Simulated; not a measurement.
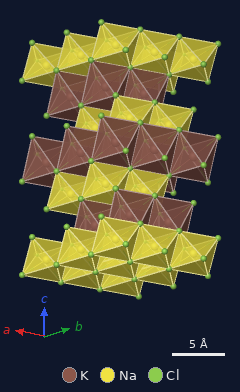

Starting structure of a crystal of KNaCl2 (built on the database structure type). Style: polyhedral. Shown: the conventional cell (3 times the calculation's cell), repeated 2 × 2 × 1 with one cell outlined, from a free direction. Lengths and directions refer to the drawn axes.

Theory: DFT, PBE, plane waves, PAW.

Input
```yaml
crystal:
  lattice:
    - [2.0863204489, 1.2045376728, 6.9494889109]
    - [-2.0863204489, 1.2045376728, 6.9494889109]
    - [0.0, -2.4090753456, 6.9494889109]
  atoms:
    - { symbol: K, position: [0.5, 0.5, 0.5] }
    - { symbol: Na, position: [0.0, 0.0, 0.0] }
    - { symbol: Cl, position: [0.7404658, 0.7404658, 0.7404658] }
    - { symbol: Cl, position: [0.2595342, 0.2595342, 0.2595342] }
kpoints:
  mp_grid: { grid: [6, 6, 6] }
hamiltonian:
  xc: pbe
scf:
  occupations: { method: fermi_dirac, width: 0.02 }
relax:
  f_tol: 0.005
  cell: {}
output:
  write_density: true
  write_potential: true
  elf: true
  volumetric_format: npy
```

Launched with:
```bash
dft run input.yaml --threads 2 --pin off --max-ram 2211MiB --backend cpu --events-out ev --progress --plain --runs-dir out
```

**What does the optimiser find from here?**

The energy falls by 4.4 meV per atom in 4 accepted moves (5 points after the start). Largest force component: 0.032 eV/Å at the start, 0.00013 eV/Å at the end. The pressure goes from 1.07 to 0.00 GPa. At 1 point the geometry stayed and the basis and grid were re-selected for the new cell (energy shift of less than 0.05 meV per atom at most each time). The largest moves relative to the cell, 0.015 Å, are those of Cl3 and Cl4. Cl4 goes along −c. Na and K stay in place. The drawn cell changes as follows: a = b 4.173 → 4.254 Å (+1.9 %), c 20.848 → 21.092 Å (+1.2 %); the volume changes by +5.1 %. Near-neighbour distances that change, for instance: Na2–Cl3 2.858 → 2.916 Å, K1–Cl3 3.091 → 3.132 Å. The space group stays R-3m (No. 166). The run took 8.9 s on 2 threads of Arm Neoverse V2, with other jobs on the host, peak memory 0.4 GiB.

After the run, drawn alike:

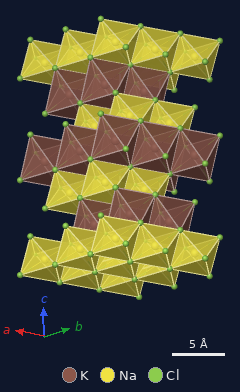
